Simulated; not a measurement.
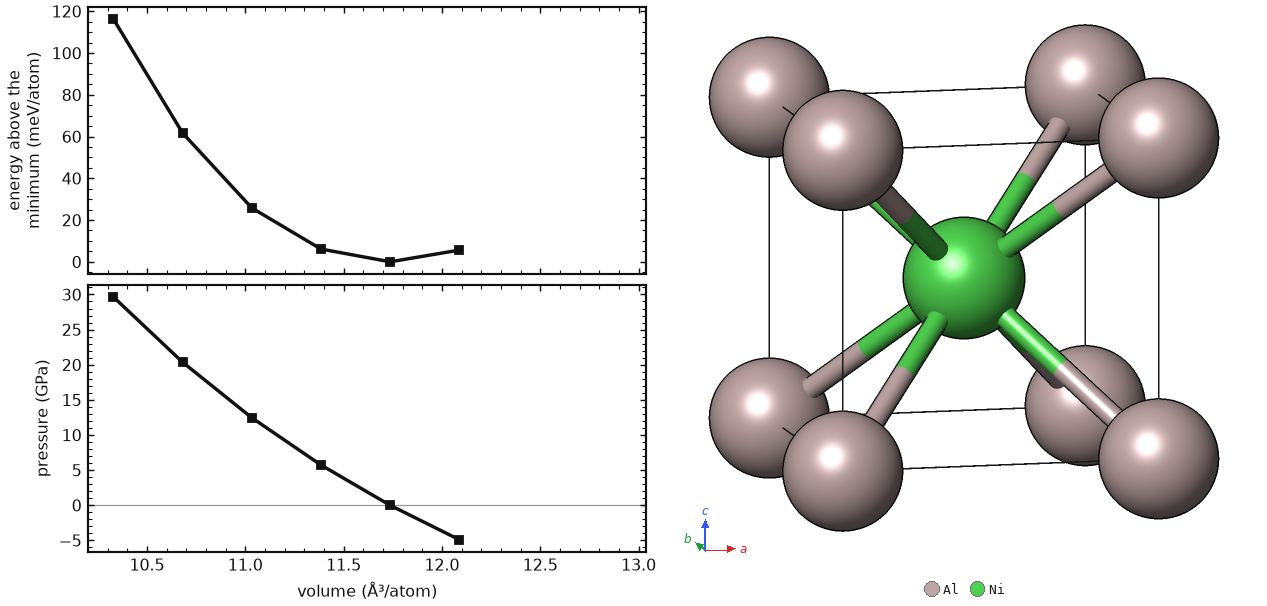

The plot gives the computed energy above the minimum and pressure against volume for AlNi, space group P4/mmm (No. 123). The conventional cell is drawn beside the plot.

Cell as given: a = 2.860 Å, b = 2.860 Å, c = 2.870 Å, α = 90.00°, β = 90.00°, γ = 89.99°; 2 atoms.

How it was computed, with an electronic-structure code: third-order Birch-Murnaghan fit to density functional energies at scaled volumes of the given relaxed cell, shape and atoms relaxed at each volume (as far as symmetry leaves them free); energies count from the fitted minimum; plane waves with PAW datasets, Γ-centred k mesh. Level: r2SCAN, no spin polarisation.

- wave cutoff: 500 eV
- k mesh: 16×16×14
- occupations: Gaussian
- smearing width: 0.1 eV

The points at volume 12.441 Å³/atom and 12.911 Å³/atom are left out of the plot. What values does the calculation give there?

| volume (Å³/atom) | energy above the minimum (meV/atom) | pressure (GPa) |
| --- | --- | --- |
| 12.441 | 21.1 | −9.09 |
| 12.911 | 54.8 | −13.72 |

Note: no spin polarisation, a magnetic state may lie lower.

Wall time of the runs with 2 atoms in the input, where recorded: r2SCAN fixed-volume relaxation (7 runs), 37 s to 3.6 min each; r2SCAN cell relaxation, 2 min. They ran on one thread of AMD EPYC (Zen 3) or Intel Xeon Platinum 8488C (Sapphire Rapids). Each time covers all that its run computed. The hosts were shared, and the program was a development build.
